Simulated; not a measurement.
# SnS2: a jump into a vacancy on the S sites, part 3 of 4

The task, for SnS2: estimate the barrier for vacancy migration on the S sites.

DFT PBEsol, scalar-relativistic, plane waves, PAW.

### 5 Relaxing the state after the jump

input.yaml reads:

```yaml
crystal:
  lattice:
    - [3.6512249347, -6.3241070968, 0.0]
    - [-7.3024498695, 1.0e-10, 0.0]
    - [0.0, 0.0, -12.1616564084]
  atoms:
    - { symbol: Sn, position: [0.1666666667, 0.3333333333, 0.3749804198] }
    - { symbol: Sn, position: [0.6666666667, 0.3333333333, 0.3749804198] }
    - { symbol: Sn, position: [0.1666666667, 0.8333333333, 0.3749804198] }
    - { symbol: Sn, position: [0.6666666667, 0.8333333333, 0.3749804198] }
    - { symbol: Sn, position: [0.3333333333, 0.1666666667, 0.8749804198] }
    - { symbol: Sn, position: [0.8333333333, 0.1666666667, 0.8749804198] }
    - { symbol: Sn, position: [0.3333333333, 0.6666666667, 0.8749804198] }
    - { symbol: Sn, position: [0.8333333333, 0.6666666667, 0.8749804198] }
    - { symbol: S, position: [0.3333333333, 0.1666666667, 0.2538302146] }
    - { symbol: S, position: [0.8333333333, 0.1666666667, 0.2538302146] }
    - { symbol: S, position: [0.3333333333, 0.6666666667, 0.2538302146] }
    - { symbol: S, position: [0.8333333333, 0.6666666667, 0.2538302146] }
    - { symbol: S, position: [0.0, 0.0, 0.9961873656] }
    - { symbol: S, position: [0.6666666667, 0.3333333333, 0.7538302146] }
    - { symbol: S, position: [0.1666666667, 0.8333333333, 0.7538302146] }
    - { symbol: S, position: [0.6666666667, 0.8333333333, 0.7538302146] }
    - { symbol: S, position: [0.5, 0.0, 0.9961873656] }
    - { symbol: S, position: [0.0, 0.5, 0.9961873656] }
    - { symbol: S, position: [0.5, 0.5, 0.9961873656] }
    - { symbol: S, position: [0.5, 0.5, 0.4961873656] }
    - { symbol: S, position: [1.0, 0.5, 0.4961873656] }
    - { symbol: S, position: [0.5, 1.0, 0.4961873656] }
    - { symbol: S, position: [1.0, 1.0, 0.4961873656] }
total_charge: 2
basis:
  ecutwfc: 420
kpoints:
  mp_grid: { grid: [6, 6, 2] }
hamiltonian:
  xc: pbesol
scf:
  occupations: { method: gaussian, width: 0.05 }
output:
  forces: true
  stress: true
  eigenvalues: true
  write_density: true
  write_potential: true
  elf: true
  volumetric_format: npy
relax:
  adjacent_minimum: "off"
  f_tol: 0.02
  max_steps: 50
```

On the command line:

```console
dft run input.yaml --threads 4 --pin off --max-ram 9216MiB --backend cpu --events-out ev --progress --plain --runs-dir out
```

Output:

```text
Warning: output.stress: scf.convergence.dr2_threshold = 1e-7 eV (the SCF's general default) is looser than the 2.3e-9 eV advised for a printed stress (1e-10 eV for each atom of the cell: 23). What an SCF threshold leaves in a stress goes as its square root, and in the free energy as the threshold itself, and one threshold admits the most on a small cell: of the crystals measured, under no hybrid functional and no lock of the moments, on runs that ended without the residual-converged pass, on stresses that held no estimate of that error, the worst erred by over 100 MPa in a component at 1e-7 eV an atom and by under 5 at 1e-10. Every solve of this run answers to scf.convergence.dr2_threshold, and the tensor of one is reported: a single SCF on the reported geometry and on this run's grids (its basis.xc_grid and basis.ecutrho_ratio typed), with scf.convergence.dr2_threshold at 2.3e-9 eV or tighter, prints it and tightens no other solve. Else set scf.convergence.dr2_threshold to 2.3e-9 eV or tighter. The threshold is an SCF's pass mark: one that does not reach it within its budget of iterations ends unconverged, or closes short of it on a stop that the run arms, and scf.convergence.dr2_threshold's page says what that costs each kind of run
Warning: RAYON_NUM_THREADS=4 ignored (pool sized by the plan → 4); use --threads N
Engine: dft, x86_64-unknown-linux-gnu
Pseudopotentials: kind: paw
Pseudopotential: Sn, paw, valence charge 14, recommended cutoff 420 eV (normal), Sn.paw
Pseudopotential: S, paw, valence charge 6, recommended cutoff 420 eV (normal), S.paw
Functional definition: PBEsol
  exchange = pbesol_x
  correlation = pbesol_c
Crystal: 23 atoms, lattice volume = 561.643 Å³
Basis set: ecut = 420 eV, 10937 PW (Γ), exchange–correlation on 100×100×180 points (8 copies of the dense FFT grid, shifted against one another)
Bands: 123, of which v1, the nominal top of the filled ones, is band 100 counted from 1 (99 counted from 0)
Symmetry: 6 space group operations
Space group: P3m1 (ITA 156), of the structure as read, at distance tolerance 8.3e-5 Å
k-points: 14 of 72 (time reversal used)
Non-local potential: Sn, projectors of the file, l = 0: 2, l = 1: 2, l = 2: 2, l = 3: 2
Non-local potential: S, projectors of the file, l = 0: 2, l = 1: 2, l = 2: 2
PAW form: soft (Blöchl's): semilocal exchange-correlation on the pseudo side does not see the compensation charge
PAW frozen core: Sn, regenerated for the run's functional, and the local potential with it (the file was generated under x = pbe(κ = 0.804, μ = 0.2195149727645171), c = pbe(β = 0.06672455060314922))
PAW frozen core: S, regenerated for the run's functional, and the local potential with it (the file was generated under x = pbe(κ = 0.804, μ = 0.2195149727645171), c = pbe(β = 0.06672455060314922))
PAW one-centre angular grid: Sn, 590 points (default); XC on 64 Gauss nodes
PAW one-centre angular grid: S, 110 points (default); XC on 64 Gauss nodes
Initial density: superposition of atomic densities (neutral atoms scaled as one to the charged cell's electrons: chi_scale 0, normalization atom), corrected by the library's trained network
Initial wavefunctions: pseudopotential atomic-orbital guess
Functional: x = pbesol(κ = 0.804, μ = 0.12345679012345678), c = pbesol(β = 0.046)
SCF iter   1: F=—  HF=-60894.053193 eV  |F-HF|=—  |Δ(HF+E_count)|=         —  Δρ=1.82e-2  dr2=6.63e0  ethr=1.77e-3  ⟨swp⟩=6.8  Hψ=7350  notcnv=0  defer=78
preconditioner: auto → Resta (q_TF=auto, 2.297 Å⁻¹)  ε∞=3.0  [insulator: Δε(μ)=0.207 eV  Ē_g=15.824 eV  σ=0.050 eV  W_gap=0.99  n_scr=122 (ndim 8)  ℏωp=22.2 eV  f_vac=0.059  D(μ)=0.03/eV (n_scr^D=0)  ε∞_Penn≈3.0]
SCF iter   2: F=—  HF=-60892.355874 eV  |F-HF|=—  |Δ(HF+E_count)|=    1.70e0  Δρ=5.51e-3  dr2=6.75e-1  ethr=1.77e-3  ⟨swp⟩=3.7  Hψ=3521  notcnv=0  defer=211
preconditioner: auto → LDOS  [metal: Δε(μ)=0.035 eV  Ē_g=15.422 eV  σ=0.050 eV  W_gap=0.37  n_scr=122 (ndim 8)  ℏωp=22.2 eV  f_vac=0.058  D(μ)=11.57/eV (n_scr^D=66)  β→1.0]
SCF iter   3: F=—  HF=-60892.221064 eV  |F-HF|=—  |Δ(HF+E_count)|=   1.35e-1  Δρ=2.61e-3  dr2=1.02e-1  ethr=3.37e-4  ⟨swp⟩=3.0  Hψ=2617  notcnv=0  defer=204
SCF iter   4: F=—  HF=-60892.202356 eV  |F-HF|=—  |Δ(HF+E_count)|=   1.87e-2  Δρ=1.26e-3  dr2=2.67e-2  ethr=5.10e-5  ⟨swp⟩=2.4  Hψ=3204  notcnv=0  defer=204
SCF iter   5: F=—  HF=-60892.196445 eV  |F-HF|=—  |Δ(HF+E_count)|=   5.91e-3  Δρ=4.65e-4  dr2=3.75e-3  ethr=1.34e-5  ⟨swp⟩=2.0  Hψ=2203  notcnv=0  defer=204
SCF iter   6: F=—  HF=-60892.195848 eV  |F-HF|=—  |Δ(HF+E_count)|=   5.98e-4  Δρ=2.43e-4  dr2=1.21e-3  ethr=1.88e-6  ⟨swp⟩=2.0  Hψ=2230  notcnv=0  defer=204
SCF iter   7: F=—  HF=-60892.195855 eV  |F-HF|=—  |Δ(HF+E_count)|=   7.23e-6  Δρ=1.25e-4  dr2=3.31e-4  ethr=6.05e-7  ⟨swp⟩=2.0  Hψ=2239  notcnv=0  defer=204
SCF iter   8: F=—  HF=-60892.195836 eV  |F-HF|=—  |Δ(HF+E_count)|=   1.88e-5  Δρ=6.58e-5  dr2=1.24e-4  ethr=1.65e-7  ⟨swp⟩=2.0  Hψ=2168  notcnv=0  defer=204
SCF iter   9: F=—  HF=-60892.195828 eV  |F-HF|=—  |Δ(HF+E_count)|=   8.70e-6  Δρ=3.72e-5  dr2=2.96e-5  ethr=6.20e-8  ⟨swp⟩=2.0  Hψ=1801  notcnv=0  defer=204
SCF iter  10: F=—  HF=-60892.195826 eV  |F-HF|=—  |Δ(HF+E_count)|=   1.65e-6  Δρ=2.09e-5  dr2=1.38e-5  ethr=5.00e-9  ⟨swp⟩=20.4  Hψ=18664  notcnv=0
SCF iter  11: F=-60892.195822 eV  HF=-60892.195825 eV  |F-HF|=3.16e-6  |Δ(HF+E_count)|=   8.67e-7  Δρ=1.12e-5  dr2=4.00e-6  ethr=5.00e-9  ⟨swp⟩=12.1  Hψ=13781  notcnv=0
SCF 1 converged in 11 iterations: F = -60892.195822 eV  dr2 = 4.00e-6
relax step   1: F+E_penalty+E_count = -60892.19582189 eV  Δ(F+E_penalty+E_count) = +0.000e0 eV  max|allowed force component| = 1.322e0 eV/Å  Δτ_max = 0.0000 Å  (11 SCF iters, dr2 threshold 1.00e-5 eV, accepted)
[... from here on, the SCF cycles and remarks between the steps are left out ...]
relax step   2: F+E_penalty+E_count = -60892.58032910 eV  Δ(F+E_penalty+E_count) = -3.845e-1 eV  max|allowed force component| = 9.260e-1 eV/Å  Δτ_max = 0.1948 Å  (8 SCF iters, dr2 threshold 1.00e-4 eV, accepted)
relax step   3: F+E_penalty+E_count = -60892.67447239 eV  Δ(F+E_penalty+E_count) = -9.414e-2 eV  max|allowed force component| = 2.595e-1 eV/Å  Δτ_max = 0.0793 Å  (8 SCF iters, dr2 threshold 5.36e-5 eV, accepted)
relax step   4: F+E_penalty+E_count = -60892.69806587 eV  Δ(F+E_penalty+E_count) = -2.359e-2 eV  max|allowed force component| = 1.601e-1 eV/Å  Δτ_max = 0.1212 Å  (8 SCF iters, dr2 threshold 5.29e-6 eV, accepted)
relax step   5: F+E_penalty+E_count = -60892.70366749 eV  Δ(F+E_penalty+E_count) = -5.602e-3 eV  max|allowed force component| = 1.996e-1 eV/Å  Δτ_max = 0.1220 Å  (8 SCF iters, dr2 threshold 2.01e-6 eV, accepted)
relax step   6: F+E_penalty+E_count = -60892.71068919 eV  Δ(F+E_penalty+E_count) = -7.022e-3 eV  max|allowed force component| = 5.369e-2 eV/Å  Δτ_max = 0.0323 Å  (6 SCF iters, dr2 threshold 1.52e-5 eV, accepted)
relax step   7: F+E_penalty+E_count = -60892.71137664 eV  Δ(F+E_penalty+E_count) = -6.875e-4 eV  max|allowed force component| = 1.658e-2 eV/Å  Δτ_max = 0.0103 Å  (7 SCF iters, accepted)
SCF converged after 7 iterations
Free energy (F): -60892.711377 eV
Harris-Foulkes:  -60892.711377 eV  (|F-HF|=3.65e-8)
Internal energy: -60892.708808 eV  (E = F + TS)
E sigma→0 (E₀):  -60892.710092 eV
Entropy (-TS):   -0.002569 eV (-0.112 meV/atom)
Fermi energy:    6.101639 eV
--- Per-component energies (eV) ---
  E_band       = -1140.961793
  E_kinetic    = 3067.452711
  E_local      = -14754.898943  (includes V_loc(G=0)·N_el)
  E_nonlocal   = 201.269987
  E_hartree    = 7683.872087
  E_xc         = -4438.765681
  E_vxc        = -2041.361872  (∫ρ·V_xc dr)
  E_paw        = -41326.888153  (= ΣΔE_a)
  E_vpaw       = -2981.162539  (= ΣTr[D̂ρ^β])
  E_aug_tail   = 0.000019  (compensation charges beyond the density's cutoff)
  E_ewald      = -11327.958793
  E_core_change = 3.207958  (= ΣΔE_core)
  E_smearing   = -0.002569  (= −TS)
  E_closure    = 0.000000  (closes the sum)
  E_deformation_potential = 24.919002  (in the stress; not in F)
  Σ components = -60892.711377   (vs F -60892.711377, Δ=0.00e0)
--- Forces (eV/Å), atoms counted from 1 ---
  atom   1  Sn     0.00000000     0.00000000    -0.00937381
  atom   2  Sn    -0.00324284    -0.00187225    -0.00098331
  atom   3  Sn     0.00000000     0.00374451    -0.00098331
  atom   4  Sn     0.00324284    -0.00187225    -0.00098331
  atom   5  Sn     0.00593950    -0.00342917     0.00333374
  atom   6  Sn     0.00000000     0.00685835     0.00333374
  atom   7  Sn    -0.00593950    -0.00342917     0.00333374
  atom   8  Sn     0.00000000    -0.00000000     0.01658125
  atom   9  S     -0.00293571     0.00169493    -0.00152131
  atom  10  S     -0.00000000    -0.00338987    -0.00152131
  atom  11  S      0.00293571     0.00169493    -0.00152131
  atom  12  S      0.00000000     0.00000000     0.01136532
  atom  13  S     -0.00219255    -0.00126587    -0.00142677
  atom  14  S      0.00189888     0.00109632    -0.00702922
  atom  15  S     -0.00000000    -0.00219263    -0.00702922
  atom  16  S     -0.00189888     0.00109632    -0.00702922
  atom  17  S      0.00000000     0.00000000     0.00332479
  atom  18  S      0.00219255    -0.00126587    -0.00142677
  atom  19  S      0.00000000     0.00253174    -0.00142677
  atom  20  S      0.00000000     0.00298535     0.00064436
  atom  21  S      0.00258539    -0.00149268     0.00064436
  atom  22  S     -0.00000000    -0.00000000    -0.00100413
  atom  23  S     -0.00258539    -0.00149268     0.00064436
  max |Σ_I F_I| component: 5.41e-5 eV/Å
--- Stress (GPa, compression-positive) ---
        1.125263      -0.000000      -0.000000
       -0.000000       1.125263      -0.000000
       -0.000000      -0.000000      -0.637939
  P = ⅓ Tr σ = 0.5375 GPa (5.375 kbar)
--- Band table (eV; the first three rows and the last of 14) ---
  k-point 0: bands = ["-16.0633", "-15.9835", "-15.9835", "-15.9606", "-15.9606", "-15.9378", "-15.9025", "-15.9025", "-15.8763", "-15.8571", "-15.8571", "-15.8420", "-15.8372", "-15.8180", "-15.8180", "-15.6765", "-15.6765", "-15.6124", "-15.6124", "-15.6071", "-14.6298", "-14.6298", "-14.6283", "-14.5487", "-14.5487", "-14.5125", "-14.5125", "-14.5122", "-14.5113", "-14.5104", "-14.5104", "-14.4968", "-14.4711", "-14.4711", "-14.4404", "-14.4404", "-14.4398", "-14.4377", "-14.4365", "-14.4365", "-8.6975", "-7.4622", "-6.9460", "-6.8840", "-6.8638", "-6.8638", "-6.2835", "-6.2835", "-5.6696", "-5.5930", "-5.5930", "-5.5605", "-5.0169", "-5.0169", "-5.0030", "-2.0949", "-1.8631", "-1.8631", "-0.7391", "-0.6841", "-0.6841", "-0.3908", "0.5023", "0.8391", "0.8391", "1.1957", "1.5842", "1.6361", "1.6361", "2.4401", "2.5978", "2.6907", "2.6907", "2.9290", "2.9290", "3.5589", "3.7135", "3.7135", "3.7770", "3.8136", "3.8136", "3.9821", "4.1697", "4.1697", "4.5389", "4.5389", "4.5503", "4.6362", "4.6362", "5.2757", "5.4785", "5.4785", "5.5555", "5.5768", "5.5768", "5.7874", "5.7874", "5.7965", "5.9617", "5.9617", "6.0253", "6.4256", "6.4256", "6.6402", "7.4435", "7.6564", "7.6564", "8.0360", "8.7704", "8.9234", "9.5723", "9.5723", "9.8601", "9.9472", "9.9472", "10.4696", "10.4696", "10.6406", "10.7511", "10.9566", "10.9566", "11.5083", "11.5083"]
[... 3 lines left out ...]
--- Relaxed structure (7 steps of the walk, 7 accepted, 0 SCFs on fresh bases) ---
  F+E_penalty+E_count = -60892.71137664 eV   max|allowed force component| = 1.658e-2 eV/Å
  atoms:
    - { symbol: Sn, position: [0.1666666666666667, 0.33333333333333337, 0.3612379953468831] }
    - { symbol: Sn, position: [0.6658371557639066, 0.3316743115278129, 0.3590730767799562] }
    - { symbol: Sn, position: [0.1683256884721872, 0.8341628442360937, 0.3590730767799562] }
    - { symbol: Sn, position: [0.6658371557639067, 0.834162844236094, 0.3590730767799562] }
    - { symbol: Sn, position: [0.3452212773418782, 0.1547787226581219, 0.9006775664125326] }
    - { symbol: Sn, position: [0.8095574453162441, 0.15477872265812195, 0.9006775664125326] }
    - { symbol: Sn, position: [0.3452212773418782, 0.6904425546837563, 0.9006775664125326] }
    - { symbol: Sn, position: [0.8333333333333335, 0.6666666666666666, 0.8832351900296641] }
    - { symbol: S, position: [0.3325322207416087, 0.16746777925839165, 0.23807378038989552] }
    - { symbol: S, position: [0.8349355585167835, 0.1674677792583916, 0.23807378038989552] }
    - { symbol: S, position: [0.33253222074160854, 0.665064441483217, 0.23807378038989552] }
    - { symbol: S, position: [0.8333333333333335, 0.6666666666666666, 0.23457041958926142] }
    - { symbol: S, position: [0.0025860337867992427, 0.005172067573598471, 1.0076840420006554] }
    - { symbol: S, position: [0.6630461224620086, 0.32609224492401667, 0.7679897739084368] }
    - { symbol: S, position: [0.17390775507598347, 0.8369538775379919, 0.7679897739084368] }
    - { symbol: S, position: [0.6630461224620083, 0.8369538775379919, 0.7679897739084368] }
    - { symbol: S, position: [0.5000000000000001, -2.7755575615628914e-17, 1.02927082880536] }
    - { symbol: S, position: [0.0025860337867992427, 0.49741396621320083, 1.0076840420006554] }
    - { symbol: S, position: [0.4948279324264016, 0.49741396621320083, 1.0076840420006554] }
    - { symbol: S, position: [0.5026152463245501, 0.5013076231622751, 0.47912509638212364] }
    - { symbol: S, position: [0.9986923768377253, 0.5013076231622752, 0.47912509638212364] }
    - { symbol: S, position: [0.5000000000000001, 1.0, 0.47996934400802976] }
    - { symbol: S, position: [0.9986923768377252, 0.9973847536754501, 0.47912509638212364] }
```

Run time: 1.8 min. Hardware: 4 threads of Intel Xeon 6975P-C (Granite Rapids), shared host; peak memory 2 GiB.

Step by step:

| step | E - E(step 1) (eV/cell) | largest force component (eV/Å) |
| --- | --- | --- |
| 1 | 0.0000 | 1.3215 |
| 2 | -0.3845 | 0.9260 |
| 3 | -0.4786 | 0.2595 |
| 4 | -0.5022 | 0.1601 |
| 5 | -0.5078 | 0.1996 |
| 6 | -0.5149 | 0.0537 |
| 7 | -0.5156 | 0.0166 |

Step 1 is the start.

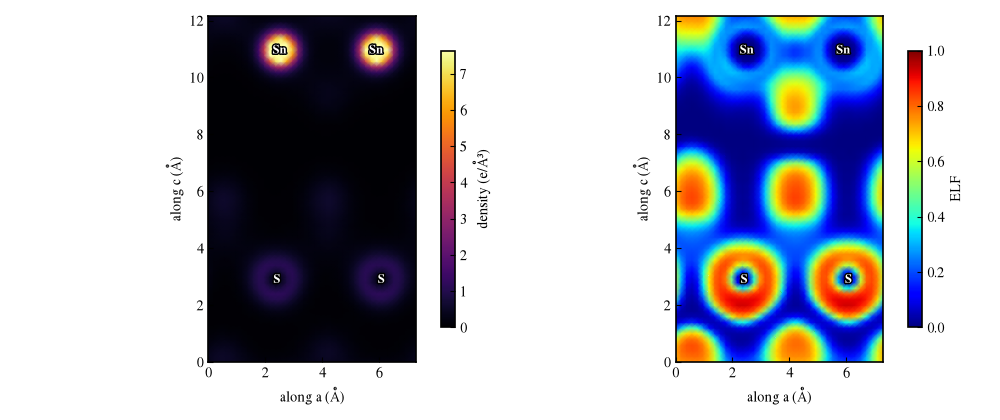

Density (left) and ELF (right) in a lattice plane of the grid's cell (edges 7.30 and 12.16 Å, at 0.155 of the third edge), which holds Sn and S. Only atoms in the plane are labelled; the density scale stops at 7.64 e/Å³. Both are smooth fields of the valence electrons: close to the nuclei they are not physical.

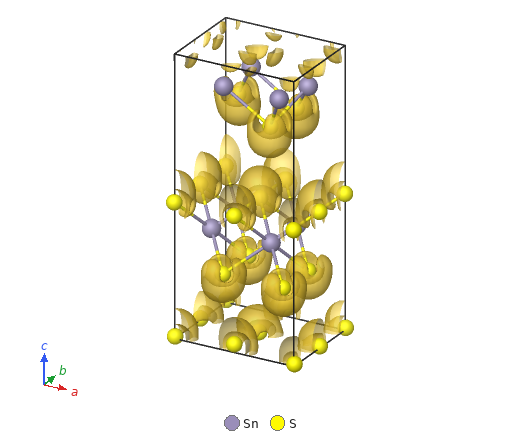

Surface of ELF = 0.83, drawn in one cell.

Maxima of ELF outside the ion cores: 0.94 beside S, off the lines to its neighbours, 1.0 Å from S; 0.89 on the S–Sn line, 0.9 Å from S; 0.89 in the shell around S, 0.8 Å from S.

### 6 Half-way on the straight line, unrelaxed

input.yaml reads:

```yaml
crystal:
  lattice:
    - [3.6512249347, -6.3241070968, 0.0]
    - [-7.3024498695, 1.0e-10, 0.0]
    - [0.0, 0.0, -12.1616564084]
  atoms:
    - { symbol: Sn, position: [0.1663796348, 0.3327592697, 0.37674137] }
    - { symbol: Sn, position: [0.6662519112, 0.3325038224, 0.3770339409] }
    - { symbol: Sn, position: [0.1672091457, 0.8340351206, 0.3756589107] }
    - { symbol: Sn, position: [0.6668259749, 0.8340351206, 0.3756589107] }
    - { symbol: Sn, position: [0.3515442685, 0.1668561763, 0.873369486] }
    - { symbol: Sn, position: [0.8153119077, 0.1668561763, 0.873369486] }
    - { symbol: Sn, position: [0.3392773053, 0.6785546107, 0.881779869] }
    - { symbol: Sn, position: [0.8271998517, 0.6543997035, 0.8646482978] }
    - { symbol: S, position: [0.3343542494, 0.1677779591, 0.25586787] }
    - { symbol: S, position: [0.8334237098, 0.1677779591, 0.25586787] }
    - { symbol: S, position: [0.332932777, 0.6658655541, 0.2557347457] }
    - { symbol: S, position: [0.8326225972, 0.6652451944, 0.2541161896] }
    - { symbol: S, position: [0.0828547216, 0.1657094432, 0.8737573432] }
    - { symbol: S, position: [0.6648563946, 0.3297127891, 0.7427284974] }
    - { symbol: S, position: [0.1685155822, 0.8369152341, 0.7539102091] }
    - { symbol: S, position: [0.6683996518, 0.8369152341, 0.7539102091] }
    - { symbol: S, position: [0.5016311967, 0.0032623933, 1.0040764576] }
    - { symbol: S, position: [-0.0019693764, 0.4970757864, 0.9932830642] }
    - { symbol: S, position: [0.4990451629, 0.4970757864, 0.9932830642] }
    - { symbol: S, position: [0.5004447274, 0.5015167074, 0.4977533099] }
    - { symbol: S, position: [1.00107198, 0.5015167074, 0.4977533099] }
    - { symbol: S, position: [0.4991371042, 0.9982742084, 0.4981754337] }
    - { symbol: S, position: [0.9993461884, 0.9986923768, 0.4964973654] }
total_charge: 2
basis:
  ecutwfc: 420
kpoints:
  mp_grid: { grid: [6, 6, 2] }
hamiltonian:
  xc: pbesol
scf:
  occupations: { method: gaussian, width: 0.05 }
output:
  forces: true
  stress: true
  eigenvalues: true
  write_density: true
  write_potential: true
  elf: true
  volumetric_format: npy
```

On the command line:

```console
dft run input.yaml --threads 4 --pin off --max-ram 9216MiB --backend cpu --events-out ev --progress --plain --runs-dir out
```

Output, shortened:

```text
Warning: RAYON_NUM_THREADS=4 ignored (pool sized by the plan → 4); use --threads N
[...]
Pseudopotentials: kind: paw
Pseudopotential: Sn, paw, valence charge 14, recommended cutoff 420 eV (normal), Sn.paw
Pseudopotential: S, paw, valence charge 6, recommended cutoff 420 eV (normal), S.paw
Functional definition: PBEsol
[...]
Crystal: 23 atoms, lattice volume = 561.643 Å³
[...]
  atom   5  Sn     6.14912045   -10.74392222     0.01165246
  atom   6  Sn    -6.22994935    10.69725563     0.01165246
  atom   7  Sn    -0.25085299    -0.14483004    -0.07681764
  atom   8  Sn     0.23546507     0.13594582     0.04837082
[...]
--- Stress (GPa, compression-positive) ---
        5.711381      -5.295715       0.996158
       -5.295715      11.826345       0.575132
        0.996158       0.575132      -0.608126
  P = ⅓ Tr σ = 5.6432 GPa (56.432 kbar)
--- Band table (eV; the first three rows and the last of 26) ---
[...]
```

It took 38 s on 4 threads of Intel Xeon 6975P-C (Granite Rapids), shared host; peak memory 2.4 GiB.

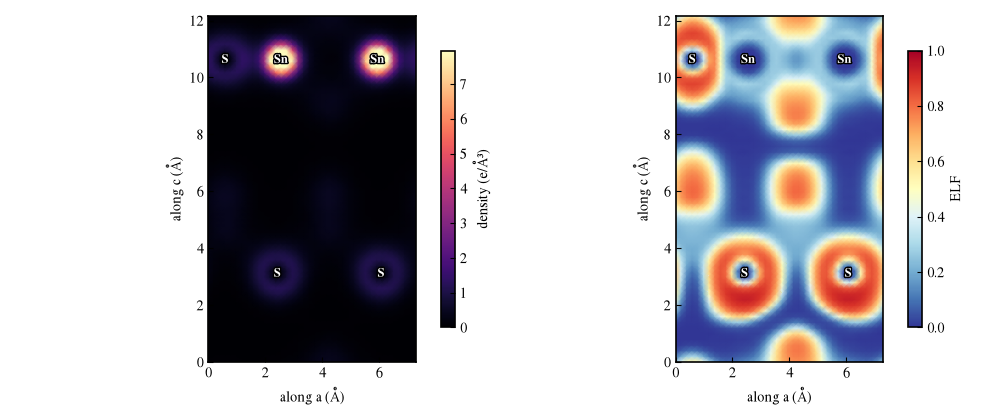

Density (left) and ELF (right) in a lattice plane of the grid's cell (edges 7.30 and 12.16 Å, at 0.166 of the third edge), which holds Sn and S. Only atoms in the plane are labelled; the density scale stops at 7.96 e/Å³. Both are smooth fields of the valence electrons: close to the nuclei they are not physical.

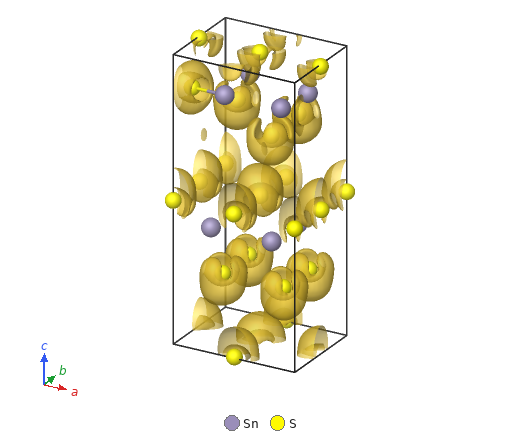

Surface of ELF = 0.82, drawn in one cell.

Maxima of ELF outside the ion cores: 0.94 beside S, off the lines to its neighbours, 0.9 Å from S; 0.88 on the S–Sn line, 0.8 Å from S; 0.88 in the shell around S, 0.8 Å from S.

[end of part 3 of 4]
